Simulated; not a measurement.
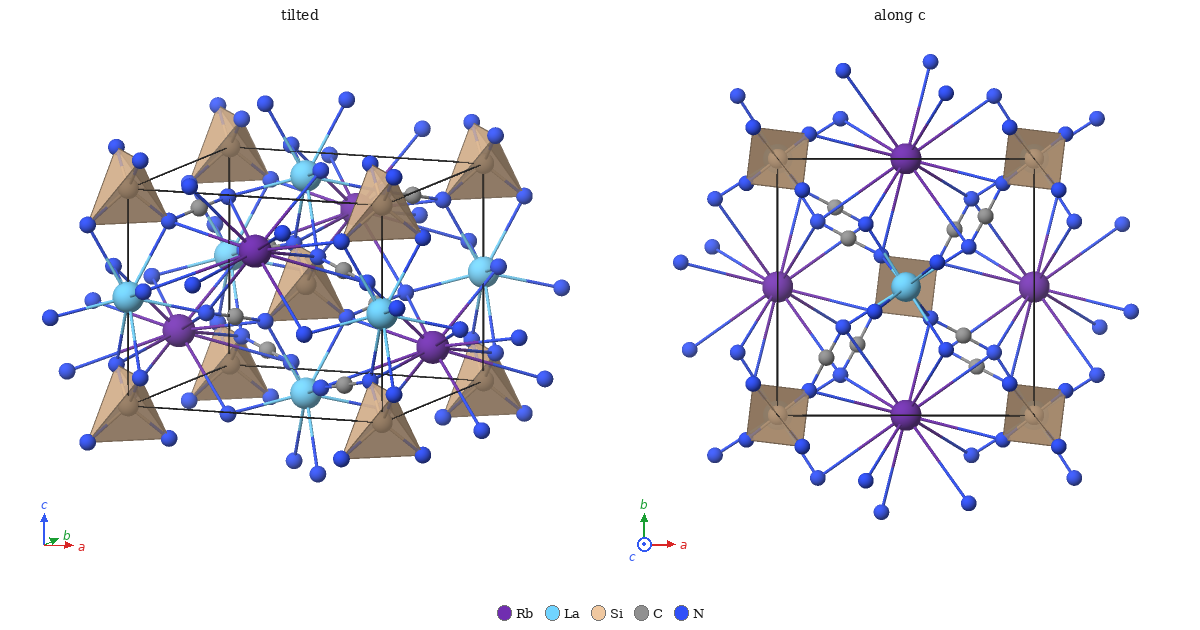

Structure drawing (polyhedral), viewed slightly off an axis and along the c axis. The conventional unit cell is drawn as a box. Some neighbours outside the box are added.

RbLaSiC4N8, space group I-4 (No. 82), a = 8.516 Å, b = 8.516 Å, c = 6.865 Å, α = 90.00°, β = 90.00°, γ = 90.00°. Provenance: a structure listed in the Materials Project. Earlier steps of the study may have refined or changed the cell and positions. It went into a calculation with the program.

This one geometry was computed with an electronic-structure code (DFT, plane waves, PAW) at five levels of theory: HSE06, PBE with spin-orbit coupling, r2SCAN, PBE0 and PBE. It was relaxed beforehand with r2SCAN.

Question: Which level gives the highest pressure at this volume, and what does that say about its equilibrium volume?

Answer: Highest: PBE with spin-orbit coupling (2.7 GPa) and PBE (2.7 GPa), which points to the largest equilibrium volume. Lowest, with the smallest volume: HSE06 (-0.5 GPa) and PBE0 (-0.6 GPa). Levels within 0.5 GPa of each other can't be told apart.

Question: How does the band gap change with the level of theory?

Answer: PBE with spin-orbit coupling: a gap of 4.07 eV, indirect, though the smallest direct gap is only 9 meV larger; PBE: a gap of 4.10 eV, indirect, though the smallest direct gap is only 5 meV larger; r2SCAN: a gap of 4.65 eV, indirect, though the smallest direct gap is only 4 meV larger; HSE06: a gap of 5.63 eV, indirect; PBE0: a gap of 6.38 eV, indirect.

Question: Collect the results in a table.

Answer:
| level | cutoff (eV) | k-mesh of the run's cell | gap (eV) | pressure (GPa) |
| --- | --- | --- | --- | --- |
| HSE06 | 420 | 4×4×4 | 5.63 | -0.5 |
| PBE with spin-orbit coupling | 420 | 6×6×6 | 4.07 | 2.7 |
| r2SCAN | 500 | 6×6×6 | 4.65 | 0.0 |
| PBE0 | 420 | 4×4×4 | 6.38 | -0.6 |
| PBE | 420 | 6×6×6 | 4.10 | 2.7 |

Gaps are taken on the k-mesh, the band path or extra points of each run.

Timing: 5 timed runs behind this (inputs of 15 atoms) took 16 s to 3.4 min of wall time each (median 40 s), on one NVIDIA H100 GPU, with 2 threads of AMD EPYC 7R13 (Zen 3). Of these: r2SCAN single point, 16 s; PBE band structure, 31 s; PBE0 single point, 2.6 min; HSE06 single point, 3.4 min. Each time covers all that its run computed. The hosts were shared, and the program was a development build.
